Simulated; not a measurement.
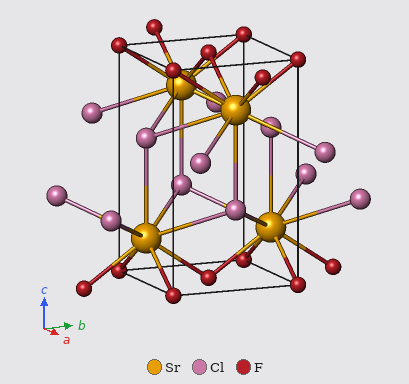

Ball-and-stick drawing of the structure, looking slightly off an axis. Atoms at the boundary of the simulation cell (the box) are drawn once for each face, edge or corner they touch. A few atoms beyond the faces are included.

```yaml
crystal:
  lattice:
    - [4.16648, 0.00000, 0.00000]
    - [0.00000, 4.16648, 0.00000]
    - [0.00000, 0.00000, 7.05354]
  atoms:
    - { symbol: Sr, position: [0.50000, 0.00000, 0.20016] }
    - { symbol: Sr, position: [0.00000, 0.50000, 0.79984] }
    - { symbol: Cl, position: [0.50000, 0.00000, 0.64380] }
    - { symbol: Cl, position: [0.00000, 0.50000, 0.35620] }
    - { symbol: F, position: [0.00000, 0.00000, 0.00000] }
    - { symbol: F, position: [0.50000, 0.50000, 0.00000] }
```

Method used: DFT PBE, scalar-relativistic, plane waves, PAW. It ran with a 420 eV plane-wave basis, the zone sampled with 6×6×4 points, Gaussian smearing of 0.02 eV, no spin polarisation.

Question: Give the Bader charge of each element.

Answer: Sr +1.66 e; Cl -0.81 e; F -0.85 e.

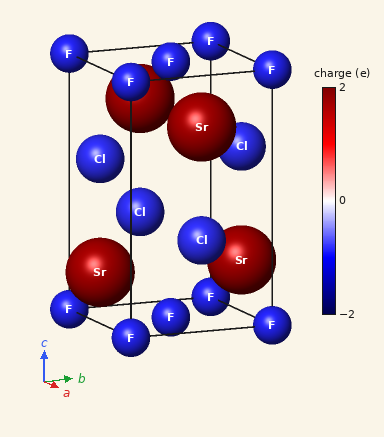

The atoms coloured by those charges.

The model was built from a structure as deposited in the Crystallography Open Database. Earlier steps of the study may have refined or changed the cell and positions. It was the input of a calculation with the program.

Run time: a run of the PBE single point behind this (6 atoms in its input) took 48 s of wall time on one thread of Intel Xeon 6975P-C (Granite Rapids). The command was `dft run input.yaml --threads 1 --pin off --max-ram 2560MiB --backend cpu --events-out ev --progress --plain --runs-dir out`. The host was shared, and the program was a development build.
